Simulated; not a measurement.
**Run report: Al₁₄GaP₁₆, nudged elastic band (part 4 of 4)**

Al₁₄GaP₁₆ (defect cell, 31 atoms in the cell); DFT PBEsol, scalar-relativistic, plane waves, PAW; cutoff 420 eV, 2×2×2 k-mesh, Gaussian smearing of 0.02 eV, collinear spins. The structure derives from a Materials Project entry. The run did not end well. It belongs to a series of runs on one base structure; here: climbing-image band for the jump of Ga by 3.81 A.

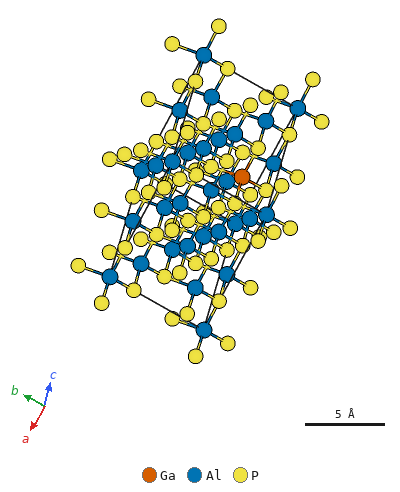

The starting structure (ball-and-stick view of the cell of the calculation, seen at an oblique angle; bonded neighbours outside the cell are drawn too). An atom can appear more than once, as a periodic image.

Output, continued
```
  k-point 2 ↑: bands = ["-9.5385", "-9.5292", "-9.4888", "-9.4579", "-9.4439", "-6.4383", "-5.6976", "-5.6416", "-5.5740", "-5.5234", "-5.1227", "-5.0621", "-5.0019", "-4.9593", "-4.8301", "-4.5710", "-4.5347", "-4.4722", "-4.3524", "-4.2396", "-4.1728", "-0.8127", "-0.3655", "-0.3012", "-0.2392", "-0.2127", "-0.1437", "-0.0550", "-0.0116", "0.0542", "0.2046", "0.5923", "1.1996", "1.2885", "1.3746", "1.4536", "1.5002", "1.5426", "1.6447", "1.9431", "2.0771", "2.2941", "2.3055", "2.4012", "2.7523", "2.8474", "2.8813", "2.9132", "2.9511", "2.9845", "3.0349", "3.0646", "3.0866", "3.0983", "3.1649", "3.2270", "3.3848", "3.5033", "3.7379", "3.8868", "3.9514", "3.9729", "4.0713", "4.1139", "4.1722", "4.3135", "4.5912", "4.7384", "5.0884", "6.7617", "7.2896", "7.3951", "7.5047", "7.8229", "8.0345", "8.2588", "8.2814", "8.3309", "8.4151", "8.4214", "8.4983", "8.5281", "8.5901", "8.6314", "8.6796", "8.7658", "8.8278", "8.9012", "8.9531", "9.1591", "9.3451", "9.4406", "9.4911", "9.5667", "9.6022", "9.6389", "9.8991", "9.9792", "10.0451"]
  k-point 3 ↓: bands = ["-9.5385", "-9.5292", "-9.4888", "-9.4579", "-9.4439", "-6.4424", "-5.6475", "-5.6272", "-5.5845", "-5.5756", "-5.0911", "-5.0394", "-5.0333", "-4.9895", "-4.8187", "-4.5793", "-4.5331", "-4.4871", "-4.3972", "-4.1969", "-4.1463", "-0.8229", "-0.3306", "-0.3123", "-0.2571", "-0.2331", "-0.1881", "-0.0599", "-0.0056", "0.0181", "0.3108", "0.6972", "1.2412", "1.2957", "1.3106", "1.3579", "1.4926", "1.5293", "1.5375", "1.9025", "2.1838", "2.2775", "2.3188", "2.4441", "2.8433", "2.8485", "2.8859", "2.9056", "2.9249", "2.9362", "3.0227", "3.0365", "3.0452", "3.1318", "3.1655", "3.3630", "3.3968", "3.4517", "3.8349", "3.8362", "3.9529", "3.9908", "4.0568", "4.1109", "4.1676", "4.2251", "4.3759", "4.9767", "5.1644", "6.6583", "7.1273", "7.4242", "7.4636", "7.7618", "8.1577", "8.2528", "8.2549", "8.3034", "8.3360", "8.4852", "8.5560", "8.5651", "8.5947", "8.6578", "8.7178", "8.7686", "8.7784", "8.8623", "9.0803", "9.2734", "9.4280", "9.4500", "9.4892", "9.6525", "9.6935", "9.7317", "9.8233", "9.8782", "9.9469"]
End of that report.
this run last wrote the band of iteration 18 to [file]
Error: SIGTERM received: cancelled by the caller after 18 completed NEB iterations
```

The last band as extended XYZ (Å, eV, eV/Å)
```
31
Lattice="5.4711 -5.4711 -5.4711 -5.4711 -5.4711 5.4711 -5.4711 5.4711 -5.4711" Properties=species:S:1:pos:R:3:forces:R:3 image=0 energy=-22940.20606
Ga   -2.7357   -0.0222   -2.7578    0.0088  -0.0009  -0.0009
Al   -2.7358   -2.7346   -0.0010    0.0003   0.0008   0.0005
Al   -2.7330   -5.4474    2.7593   -0.0022  -0.0030  -0.0030
Al   -5.4957    2.7345   -2.7113    0.0039   0.0020  -0.0028
Al   -2.7358    2.7346   -5.4701    0.0003   0.0005   0.0008
Al   -5.4957    0.0243   -0.0011    0.0039  -0.0028   0.0020
Al   -5.4460   -2.7368    2.7613   -0.0027  -0.0025  -0.0037
Al    2.7343   -5.4968   -2.7116    0.0017   0.0026  -0.0033
Al   -5.4460   -5.4454   -5.4724   -0.0027  -0.0037  -0.0025
Al   -2.7368   -5.4472   -2.7612    0.0017  -0.0033   0.0026
Al   -0.0277   -2.7317   -2.7641    0.0021  -0.0018   0.0036
Al    2.7385   -2.7366   -5.4721   -0.0004  -0.0004  -0.0004
Al    0.0263   -5.4914   -0.0044   -0.0040   0.0031  -0.0020
Al   -5.4449   -2.7399   -2.7559   -0.0040  -0.0020   0.0031
Al   -0.0277   -0.0285   -5.4673    0.0021   0.0036  -0.0018
P    -4.1030    1.3612   -1.3744    0.0039   0.0021   0.0021
P     1.3598   -6.8331   -4.1040   -0.0036   0.0040  -0.0085
P    -4.0663   -4.0693   -6.8049    0.0034   0.0027   0.0027
P    -1.4058   -1.4057   -6.8017   -0.0032  -0.0052   0.0035
P    -4.1114   -6.8395   -4.0976   -0.0036  -0.0085   0.0040
P    -1.4058   -4.0661   -4.1413   -0.0032   0.0035  -0.0052
P    -1.3650   -6.8324   -1.3747   -0.0087   0.0050  -0.0012
P     1.3605   -4.1006   -1.3779   -0.0019   0.0087  -0.0047
P    -6.8362   -4.1103   -4.0968   -0.0087  -0.0012   0.0050
P    -4.0657   -1.3939   -4.1294   -0.0026  -0.0004  -0.0004
P    -4.1106   -4.1135   -1.3651   -0.0019  -0.0047   0.0087
P    -1.3644   -1.3570   -1.3718    0.0038   0.0050   0.0080
P     1.3691   -1.3622   -4.0977    0.0103   0.0037   0.0037
P    -6.8301    1.3611   -4.1040    0.0016  -0.0040  -0.0110
P    -6.8301   -1.3685   -1.3745    0.0016  -0.0110  -0.0040
P    -1.3644    1.3638   -4.0925    0.0038   0.0080   0.0050
31
Lattice="5.4711 -5.4711 -5.4711 -5.4711 -5.4711 5.4711 -5.4711 5.4711 -5.4711" Properties=species:S:1:pos:R:3:forces:R:3 image=1 energy=-22939.79825
Ga   -2.4027   -0.1509   -2.8865   -0.2322   0.3545   0.3545
Al   -2.7925   -2.6849   -0.0521    0.0130  -0.0494   0.0272
Al   -2.7877   -5.5020    2.7047    0.0218   0.0109   0.0109
Al   -5.5567    2.7169   -2.7166    0.0828  -0.0400   0.0118
Al   -2.7925    2.6834   -5.4204    0.0130   0.0272  -0.0494
Al   -5.5567    0.0190   -0.0187    0.0828   0.0118  -0.0400
Al   -5.3724   -2.7331    2.7565   -0.0077  -0.0090   0.0106
Al    2.7977   -5.5371   -2.7134   -0.0299  -0.0128  -0.0089
Al   -5.3724   -5.4502   -5.4686   -0.0077   0.0106  -0.0090
Al   -2.6734   -5.4490   -2.8015   -0.0300  -0.0089  -0.0127
Al    0.0361   -2.8328   -2.8085   -0.0373   0.0278  -0.0248
Al    2.7233   -2.8557   -5.5913   -0.0174   0.0369   0.0369
Al   -0.0784   -5.4050   -0.0011    0.0059  -0.0277  -0.0808
Al   -5.5495   -2.7367   -2.6695    0.0059  -0.0808  -0.0277
Al    0.0361   -0.0729   -5.5684   -0.0373  -0.0248   0.0278
P    -4.1350    1.1854   -1.5502    0.0949   0.1570   0.1570
P     1.3547   -6.7820   -4.1333    0.0161  -0.0336  -0.0082
P    -4.0168   -4.0865   -6.8221   -0.0298  -0.0116  -0.0116
P    -1.4373   -1.4730   -6.7541    0.0230  -0.0319  -0.0459
P    -4.1164   -6.8689   -4.0464    0.0160  -0.0082  -0.0336
P    -1.4373   -4.0185   -4.2086    0.0230  -0.0459  -0.0319
P    -1.3499   -6.8694   -1.3839   -0.0202  -0.0053  -0.0116
P     1.3876   -4.1701   -1.3711   -0.0125   0.0334  -0.0482
P    -6.8210   -4.1194   -4.1339   -0.0202  -0.0116  -0.0053
P    -4.3532   -0.9933   -3.7289    0.0521  -0.2764  -0.2763
P    -4.0836   -4.1066   -1.4345   -0.0125  -0.0482   0.0334
P    -1.2374   -1.4345   -1.3591   -0.0393   0.0148   0.0390
P     1.3872   -1.4564   -4.1919   -0.0069   0.0379   0.0379
P    -6.9468    1.4119   -4.1269    0.0649  -0.0344  -0.0013
P    -6.9468   -1.3913   -1.3237    0.0649  -0.0014  -0.0344
P    -1.2374    1.3764   -4.1700   -0.0393   0.0390   0.0148
31
Lattice="5.4711 -5.4711 -5.4711 -5.4711 -5.4711 5.4711 -5.4711 5.4711 -5.4711" Properties=species:S:1:pos:R:3:forces:R:3 image=2 energy=-22939.62042
Ga   -2.1212   -0.5947   -3.3303   -0.0345   0.3450   0.3450
Al   -2.8124   -2.6540   -0.0905   -0.0101  -0.0605  -0.0098
Al   -2.8184   -5.5188    2.6879   -0.0154  -0.0213  -0.0213
Al   -5.6388    2.7393   -2.7282   -0.0014  -0.0401  -0.0312
Al   -2.8124    2.6451   -5.3895   -0.0101  -0.0098  -0.0605
Al   -5.6388    0.0074    0.0037   -0.0014  -0.0312  -0.0401
Al   -5.3546   -2.7663    2.7521    0.0409  -0.0258   0.0165
Al    2.8189   -5.5507   -2.7113   -0.0224  -0.0153  -0.0187
Al   -5.3546   -5.4546   -5.5019    0.0409   0.0165  -0.0258
Al   -2.6522   -5.4469   -2.8151   -0.0224  -0.0187  -0.0153
Al    0.0848   -2.8959   -2.7877   -0.0017  -0.0725  -0.0156
Al    2.7705   -2.9008   -5.6363   -0.0114  -0.0163  -0.0163
Al   -0.0933   -5.3773    0.0562    0.0068   0.0042  -0.0246
Al   -5.5644   -2.6794   -2.6418    0.0068  -0.0246   0.0042
Al    0.0848   -0.0522   -5.6315   -0.0017  -0.0156  -0.0725
P    -4.3139    1.0046   -1.7310   -0.0764   0.0238   0.0238
P     1.3392   -6.7697   -4.1491    0.0181  -0.0009  -0.0161
P    -3.9926   -4.0858   -6.8213   -0.0011  -0.0137  -0.0137
P    -1.4492   -1.4560   -6.7134   -0.0483  -0.0649   0.0122
P    -4.1320   -6.8847   -4.0342    0.0181  -0.0161  -0.0009
P    -1.4492   -3.9778   -4.1915   -0.0483   0.0122  -0.0649
P    -1.3272   -6.8809   -1.3849    0.0113  -0.0183   0.0141
P     1.4058   -4.2219   -1.3395    0.0078  -0.0232  -0.0829
P    -6.7984   -4.1204   -4.1453    0.0113   0.0141  -0.0183
P    -4.3971   -0.6514   -3.3869   -0.0068   0.0784   0.0784
P    -4.0653   -4.0751   -1.4863    0.0078  -0.0829  -0.0232
P    -1.2055   -1.4601   -1.4026    0.0788  -0.0611   0.1831
P     1.3862   -1.5112   -4.2468    0.0074  -0.0219  -0.0219
P    -7.0122    1.4348   -4.1567   -0.0108  -0.0074  -0.0150
P    -7.0122   -1.4211   -1.3008   -0.0108  -0.0150  -0.0074
P    -1.2055    1.3330   -4.1956    0.0788   0.1831  -0.0611
31
Lattice="5.4711 -5.4711 -5.4711 -5.4711 -5.4711 5.4711 -5.4711 5.4711 -5.4711" Properties=species:S:1:pos:R:3:forces:R:3 image=3 energy=-22939.17001
Ga   -2.0905   -1.1984   -3.9339    0.0462   0.1878   0.1878
Al   -2.7736   -2.5970   -0.1173    0.0265  -0.0434  -0.0305
Al   -2.8248   -5.5039    2.7028    0.0280  -0.0470  -0.0470
Al   -5.6168    2.6967   -2.7034    0.0020  -0.0435  -0.0165
Al   -2.7736    2.6182   -5.3326    0.0265  -0.0305  -0.0434
Al   -5.6168    0.0321   -0.0389    0.0020  -0.0165  -0.0435
Al   -5.4005   -2.8204    2.7310   -0.0363  -0.0166  -0.0890
Al    2.7809   -5.5355   -2.6979   -0.0278  -0.0200  -0.0040
Al   -5.4005   -5.4757   -5.5559   -0.0363  -0.0890  -0.0166
Al   -2.6902   -5.4335   -2.7999   -0.0278  -0.0040  -0.0200
Al    0.1217   -2.8464   -2.6974    0.0720  -0.0762   0.0695
Al    2.7794   -2.9053   -5.6409   -0.0180  -0.0086  -0.0086
Al   -0.1040   -5.3919    0.0725    0.0144   0.0143   0.0169
Al   -5.5751   -2.6630   -2.6563    0.0144   0.0169   0.0143
Al    0.1217    0.0381   -5.5820    0.0720   0.0695  -0.0762
P    -4.2427    0.9607   -1.7748   -0.0367   0.0264   0.0264
P     1.3145   -6.7766   -4.1425   -0.0010  -0.0072   0.0131
P    -3.9996   -4.0676   -6.8031   -0.0394  -0.0650  -0.0649
P    -1.4031   -1.3905   -6.6759   -0.1060  -0.0552   0.0940
P    -4.1567   -6.8780   -4.0411   -0.0010   0.0131  -0.0072
P    -1.4031   -3.9403   -4.1260   -0.1060   0.0940  -0.0552
P    -1.3352   -6.8778   -1.4046    0.0082  -0.0158   0.0209
P     1.4129   -4.2143   -1.2942    0.0277  -0.0571  -0.0714
P    -6.8063   -4.1401   -4.1423    0.0082   0.0209  -0.0158
P    -4.3421   -0.6978   -3.4334   -0.0338   0.0579   0.0579
P    -4.0582   -4.0298   -1.4787    0.0277  -0.0714  -0.0571
P    -1.3000   -1.3746   -1.5472    0.0835  -0.0327   0.1838
P     1.3926   -1.5070   -4.2426    0.0140  -0.0272  -0.0272
P    -7.0208    1.4519   -4.1554   -0.0433   0.0334   0.0091
P    -7.0208   -1.4198   -1.2837   -0.0433   0.0091   0.0334
P    -1.3000    1.1884   -4.1102    0.0835   0.1838  -0.0327
31
Lattice="5.4711 -5.4711 -5.4711 -5.4711 -5.4711 5.4711 -5.4711 5.4711 -5.4711" Properties=species:S:1:pos:R:3:forces:R:3 image=4 energy=-22939.12999
Ga   -2.2898   -1.7972   -4.5328   -0.1477  -0.3074  -0.3074
Al   -2.7532   -2.5518   -0.1338   -0.0337  -0.0054  -0.0223
Al   -2.8518   -5.4664    2.7403   -0.0344  -0.0130  -0.0130
Al   -5.5817    2.6408   -2.7361   -0.0306  -0.0180  -0.0204
Al   -2.7532    2.6018   -5.2873   -0.0337  -0.0223  -0.0054
Al   -5.5817   -0.0006   -0.0947   -0.0306  -0.0204  -0.0180
Al   -5.3780   -2.8371    2.7547   -0.0106  -0.1148  -0.0265
Al    2.7370   -5.4902   -2.7151   -0.0143  -0.0129  -0.0093
Al   -5.3780   -5.4520   -5.5727   -0.0106  -0.0265  -0.1148
Al   -2.7342   -5.4507   -2.7547   -0.0143  -0.0093  -0.0129
Al    0.1005   -2.7687   -2.6738    0.0155  -0.0057  -0.0935
Al    2.7899   -2.9015   -5.6370   -0.0007   0.0369   0.0369
Al   -0.1034   -5.4112    0.0614   -0.0230   0.0401  -0.0095
Al   -5.5745   -2.6742   -2.6756   -0.0230  -0.0095   0.0401
Al    0.1005    0.0618   -5.5042    0.0155  -0.0935  -0.0057
P    -4.1704    0.9114   -1.8242   -0.0106   0.0684   0.0684
P     1.3105   -6.7757   -4.1393   -0.0090   0.0142   0.0118
P    -3.9505   -3.9952   -6.7307    0.0179   0.0474   0.0474
P    -1.3616   -1.3408   -6.7373    0.0174   0.0878   0.0750
P    -4.1607   -6.8749   -4.0401   -0.0090   0.0118   0.0143
P    -1.3616   -4.0018   -4.0764    0.0174   0.0750   0.0878
P    -1.3370   -6.8801   -1.4128    0.0354   0.0034   0.0248
P     1.3908   -4.1665   -1.2841    0.0316  -0.0343   0.0166
P    -6.8081   -4.1484   -4.1445    0.0354   0.0248   0.0034
P    -4.2666   -0.7929   -3.5285    0.0024   0.0403   0.0403
P    -4.0803   -4.0197   -1.4309    0.0316   0.0166  -0.0343
P    -1.3228   -1.2579   -1.5585    0.1173   0.0246   0.1714
P     1.4078   -1.4980   -4.2336   -0.0026  -0.0168  -0.0168
P    -7.0232    1.4414   -4.1715   -0.0080   0.0323   0.0147
P    -7.0232   -1.4359   -1.2941   -0.0080   0.0147   0.0323
P    -1.3228    1.1770   -3.9935    0.1173   0.1715   0.0246
31
Lattice="5.4711 -5.4711 -5.4711 -5.4711 -5.4711 5.4711 -5.4711 5.4711 -5.4711" Properties=species:S:1:pos:R:3:forces:R:3 image=5 energy=-22939.92660
Ga   -2.6804   -2.4176   -5.1532   -0.1811  -0.2637  -0.2637
Al   -2.7438   -2.5660   -0.1321   -0.0140  -0.0097   0.0157
Al   -2.7955   -5.4485    2.7582    0.0447  -0.0197  -0.0197
Al   -5.5455    2.6604   -2.7409    0.0252   0.0224   0.0143
Al   -2.7438    2.6035   -5.3015   -0.0141   0.0158  -0.0098
Al   -5.5455   -0.0053   -0.0751    0.0252   0.0142   0.0224
Al   -5.3974   -2.7669    2.7608   -0.0222   0.0815  -0.0230
Al    2.7427   -5.4728   -2.7290    0.0128   0.0054   0.0026
Al   -5.3974   -5.4459   -5.5025   -0.0222  -0.0231   0.0814
Al   -2.7284   -5.4646   -2.7372    0.0128   0.0025   0.0054
Al    0.0730   -2.7253   -2.7086   -0.0177   0.0415  -0.0418
Al    2.7473   -2.9165   -5.6521   -0.0485  -0.0296  -0.0296
Al   -0.0755   -5.4333    0.0648    0.0366  -0.0313   0.0494
Al   -5.5466   -2.6708   -2.6978    0.0366   0.0494  -0.0313
Al    0.0730    0.0270   -5.4608   -0.0176  -0.0419   0.0414
P    -4.1368    1.0217   -1.7138    0.0054   0.1591   0.1590
P     1.3421   -6.7808   -4.1386    0.0078  -0.0131   0.0072
P    -3.9914   -3.9520   -6.6875   -0.0169   0.0220   0.0220
P    -1.3456   -1.3400   -6.7850    0.0208   0.0400  -0.0157
P    -4.1290   -6.8742   -4.0452    0.0078   0.0073  -0.0131
P    -1.3456   -4.0494   -4.0756    0.0208  -0.0156   0.0400
P    -1.3503   -6.8698   -1.3808    0.0016   0.0072   0.0136
P     1.3767   -4.1477   -1.3043   -0.0046   0.0114   0.0007
P    -6.8215   -4.1164   -4.1343    0.0016   0.0136   0.0071
P    -4.1670   -0.9808   -3.7163    0.0082  -0.1500  -0.1500
P    -4.0944   -4.0399   -1.4122   -0.0046   0.0007   0.0114
P    -1.2878   -1.2295   -1.4958    0.0279   0.0248   0.0192
P     1.4314   -1.4632   -4.1988    0.0121   0.0385   0.0386
P    -6.9802    1.4416   -4.1634    0.0136   0.0053   0.0161
P    -6.9802   -1.4278   -1.2939    0.0136   0.0161   0.0053
P    -1.2878    1.2397   -3.9651    0.0279   0.0192   0.0248
31
Lattice="5.4711 -5.4711 -5.4711 -5.4711 -5.4711 5.4711 -5.4711 5.4711 -5.4711" Properties=species:S:1:pos:R:3:forces:R:3 image=6 energy=-22940.20606
Ga   -2.7357   -2.7133   -5.4489    0.0088   0.0009   0.0009
Al   -2.7368   -2.7099   -0.0239    0.0017  -0.0026   0.0033
Al   -2.7326   -5.4701    2.7366   -0.0004   0.0004   0.0004
Al   -5.4460    2.7099   -2.7343   -0.0027   0.0037   0.0025
Al   -2.7368    2.7116   -5.4455    0.0017   0.0033  -0.0026
Al   -5.4460    0.0013   -0.0257   -0.0027   0.0025   0.0037
Al   -5.4957   -2.7598    2.7367    0.0039   0.0028  -0.0020
Al    2.7353   -5.4721   -2.7346    0.0003  -0.0008  -0.0005
Al   -5.4957   -5.4700   -5.4954    0.0039  -0.0020   0.0028
Al   -2.7358   -5.4701   -2.7366    0.0003  -0.0005  -0.0008
Al   -0.0277   -2.7070   -2.7394    0.0021  -0.0036   0.0018
Al    2.7381   -2.7593   -5.4949   -0.0022   0.0031   0.0031
Al    0.0263   -5.4668    0.0203   -0.0040   0.0020  -0.0032
Al   -5.4449   -2.7153   -2.7312   -0.0040  -0.0032   0.0020
Al   -0.0277   -0.0038   -5.4426    0.0021   0.0018  -0.0036
P    -4.0663    1.3337   -1.4018    0.0033  -0.0027  -0.0027
P     1.3598   -6.8447   -4.1027   -0.0036  -0.0040   0.0086
P    -4.1031   -4.0968   -6.8323    0.0039  -0.0021  -0.0021
P    -1.3644   -1.3786   -6.8349    0.0039  -0.0050  -0.0080
P    -4.1114   -6.8383   -4.1091   -0.0036   0.0086  -0.0040
P    -1.3644   -4.0993   -4.1141    0.0039  -0.0080  -0.0050
P    -1.3590   -6.8382   -1.3611    0.0016   0.0111   0.0040
P     1.3605   -4.0932   -1.3705   -0.0020   0.0047  -0.0088
P    -6.8301   -4.0966   -4.1027    0.0016   0.0040   0.0111
P    -4.0657   -1.3417   -4.0773   -0.0026   0.0004   0.0004
P    -4.1106   -4.1060   -1.3577   -0.0020  -0.0088   0.0047
P    -1.4058   -1.3298   -1.4050   -0.0032   0.0052  -0.0035
P     1.3691   -1.3734   -4.1090    0.0104  -0.0037  -0.0037
P    -6.8362    1.3747   -4.1099   -0.0087   0.0012  -0.0050
P    -6.8362   -1.3743   -1.3608   -0.0087  -0.0050   0.0012
P    -1.4058    1.3306   -4.0654   -0.0032  -0.0035   0.0052
```

A run of the PBEsol path search behind this (31 atoms in its input) was stopped at its time limit after 59 min of wall time on 4 threads of Intel Xeon Platinum 8259CL (Skylake/Cascade Lake), with a peak memory of 3.5 GiB. Command: `dft run input.yaml --threads 4 --pin off --max-ram 8192MiB --backend cpu --events-out ev --progress --plain --runs-dir out`. The host was shared, and the program was a development build.
